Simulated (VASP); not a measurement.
Geometry relaxation, with input and output: LaS

LaS (Fm-3m, 2 atoms in the cell), computed with Kohn-Sham DFT of a periodic cell, SCAN with D3, VASP PAW PBE potentials, recommended, spin-polarised (VASP 6.6.1).

The structure derives from an entry of the Crystallography Open Database.

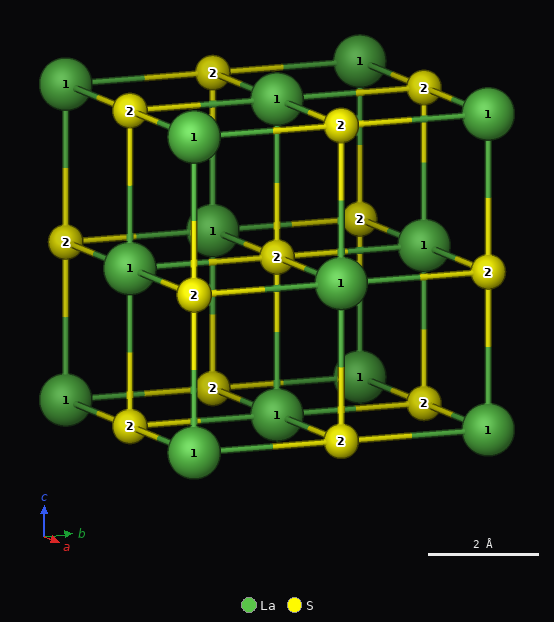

*The input geometry (ball-and-stick view of the cell 4 times as large as that of the calculation, set on its symmetry axes, seen slightly off an axis; atoms are numbered from 1 in the order of the input).*

Near neighbours in the crystal (not all of them lie inside the picture): La has 6 S at 2.93 Å; S has 6 La at 2.93 Å.

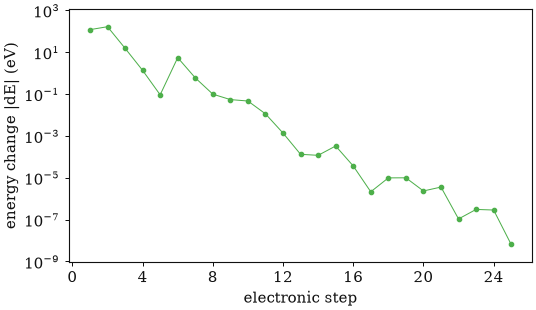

*Convergence of the self-consistent field: energy change |dE| against the electronic step.*

It takes 25 electronic steps. The density is held fixed in the first few steps, and dE rises again when its update begins.

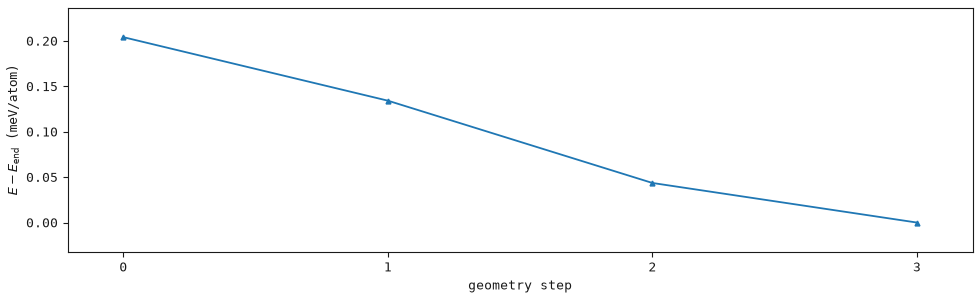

*Progress of the relaxation, step by step (steps are counted from 0).*

No atom moves by more than 0.005 Å relative to the cell. The volume changes by +0.6 %, with a = b = c 5.854 → 5.865 Å (+0.2 %). Among the contacts that change: La1–S2 2.927 → 2.932 Å. The space group stays Fm-3m (No. 225). Over 3 geometry steps the energy falls by 0.2 meV per atom. All forces vanish by symmetry, so only the cell relaxes. (Atoms are counted from 1 in the order of the input.)

The input and output of the run follow.

**INCAR**
```
ENCUT = 600.000000
SIGMA = 0.050000
EDIFF = 1.00e-07
ALGO = Normal
METAGGA = SCAN
PREC = High
ISIF = 2
ISMEAR = -1
ISPIN = 2
LMAXMIX = 6
LORBIT = 11
NELM = 80
IVDW = 11
LASPH = .TRUE.
LCHARG = .FALSE.
LWAVE = .FALSE.
LMIXTAU = .TRUE.
LREAL = .FALSE.
MAGMOM = 1*0.4000 1*0.0000
```

**KPOINTS**
```
KPOINTS created by Atomic Simulation Environment
0
Gamma
8 8 8
0 0 0
```

**POSCAR**
```
LaS
1.0
    0.0000000000      2.9270000000      2.9270000000
    2.9270000000      0.0000000000      2.9270000000
    2.9270000000      2.9270000000      0.0000000000
La S
1 1
Direct
    0.0000000000      0.0000000000      0.0000000000
    0.5000000000      0.5000000000      0.5000000000
```

Run as:
```bash
python run.py
```

**OSZICAR**
```
N       E                     dE             d eps       ncg     rms          rms(c)
DAV:   1     0.119036666101E+03    0.11904E+03   -0.70591E+03  1392   0.214E+03
DAV:   2    -0.457660028779E+02   -0.16480E+03   -0.16109E+03  2096   0.284E+02
DAV:   3    -0.611487289205E+02   -0.15383E+02   -0.14587E+02  2032   0.128E+02
DAV:   4    -0.625002169651E+02   -0.13515E+01   -0.11433E+01  2336   0.263E+01
DAV:   5    -0.625919209015E+02   -0.91704E-01   -0.91188E-01  2244   0.679E+00    0.560E+00
DAV:   6    -0.571140255642E+02    0.54779E+01   -0.27660E+00  2424   0.148E+01    0.407E+00
DAV:   7    -0.577067483901E+02   -0.59272E+00   -0.26826E+00  1920   0.181E+01    0.232E+00
DAV:   8    -0.576080561740E+02    0.98692E-01   -0.12298E+00  2172   0.121E+01    0.168E+00
DAV:   9    -0.575537538234E+02    0.54302E-01   -0.31436E-01  2228   0.751E+00    0.831E-01
DAV:  10    -0.576001797151E+02   -0.46426E-01   -0.16631E-01  2480   0.467E+00    0.351E-01
DAV:  11    -0.576114765534E+02   -0.11297E-01   -0.52343E-02  2236   0.331E+00    0.136E-01
DAV:  12    -0.576128435700E+02   -0.13670E-02   -0.16428E-02  2620   0.131E+00    0.105E-01
DAV:  13    -0.576129754824E+02   -0.13191E-03   -0.29050E-03  2408   0.570E-01    0.987E-02
DAV:  14    -0.576128574169E+02    0.11807E-03   -0.15061E-03  2536   0.678E-01    0.566E-02
DAV:  15    -0.576131865961E+02   -0.32918E-03   -0.25856E-03  2000   0.775E-01    0.226E-02
DAV:  16    -0.576132232485E+02   -0.36652E-04   -0.35729E-04  2560   0.243E-01    0.292E-02
DAV:  17    -0.576132253834E+02   -0.21349E-05   -0.18876E-05  2088   0.558E-02    0.234E-02
DAV:  18    -0.576132155082E+02    0.98752E-05   -0.15799E-04  2128   0.154E-01    0.121E-02
DAV:  19    -0.576132254634E+02   -0.99552E-05   -0.29393E-05  2500   0.884E-02    0.121E-02
DAV:  20    -0.576132278042E+02   -0.23408E-05   -0.39768E-05  2280   0.998E-02    0.185E-02
DAV:  21    -0.576132313993E+02   -0.35951E-05   -0.13527E-05  2276   0.512E-02    0.831E-03
DAV:  22    -0.576132315072E+02   -0.10787E-06   -0.42718E-06  2376   0.340E-02    0.512E-03
DAV:  23    -0.576132318146E+02   -0.30743E-06   -0.20693E-06  2204   0.220E-02    0.202E-03
DAV:  24    -0.576132321021E+02   -0.28750E-06   -0.21348E-07  1932   0.646E-03    0.599E-04
DAV:  25    -0.576132321086E+02   -0.64999E-08   -0.26221E-08  1268   0.368E-03
   1 F= -.57779574E+02 E0= -.57774480E+02  d E =-.101877E-01  mag=     0.0000
```

**Trajectory as extended XYZ (Å, eV, eV/Å), 4 frames, from step=0 to step=3**
```
2
Lattice="0.0000 2.9270 2.9270 2.9270 0.0000 2.9270 2.9270 2.9270 0.0000" Properties=species:S:1:pos:R:3:forces:R:3 step=0 energy=-57.77407
La    0.0000    0.0000    0.0000    0.0000   0.0000   0.0000
S     2.9270    2.9270    2.9270    0.0000   0.0000   0.0000
2
Lattice="0.0000 2.9281 2.9281 2.9281 0.0000 2.9281 2.9281 2.9281 0.0000" Properties=species:S:1:pos:R:3:forces:R:3 step=1 energy=-57.77421
La    0.0000    0.0000    0.0000    0.0000   0.0000   0.0000
S     2.9281    2.9281    2.9281    0.0000   0.0000   0.0000
2
Lattice="0.0000 2.9300 2.9300 2.9300 0.0000 2.9300 2.9300 2.9300 0.0000" Properties=species:S:1:pos:R:3:forces:R:3 step=2 energy=-57.77439
La    0.0000    0.0000    0.0000    0.0000   0.0000   0.0000
S     2.9300    2.9300    2.9300    0.0000   0.0000   0.0000
2
Lattice="0.0000 2.9324 2.9324 2.9324 0.0000 2.9324 2.9324 2.9324 0.0000" Properties=species:S:1:pos:R:3:forces:R:3 step=3 energy=-57.77448
La    0.0000    0.0000    0.0000    0.0000   0.0000   0.0000
S     2.9324    2.9324    2.9324    0.0000   0.0000   0.0000
```

**Results in brief**

| quantity | value |
| --- | --- |
| outcome | converged |
| space group (tolerance 0.01 Å) | Fm-3m (225) |
| electrons treated | 17 |
| free energy | −57.7796 eV |
| dispersion energy | −0.1663 eV |
| Fermi energy | 9.094 eV |
| gap on the k-point mesh | none (metallic) |
| net moment of the cell | 0.00 μB |
| pressure | −0.01 GPa |
| final volume | 50.43 Å³ |
| largest force (length of the vector) at the end | under 0.001 eV/Å |
| final cell | a = 4.147 Å, b = 4.147 Å, c = 4.147 Å, α = 60.00°, β = 60.00°, γ = 60.00° |
| hardware | 1 thread of Intel Xeon (Emerald Rapids), 450 GiB of memory available, shared host |
| wall time | 18 min |
| peak memory | 0.2 GiB |

Settings noted for this run: PREC set to High.
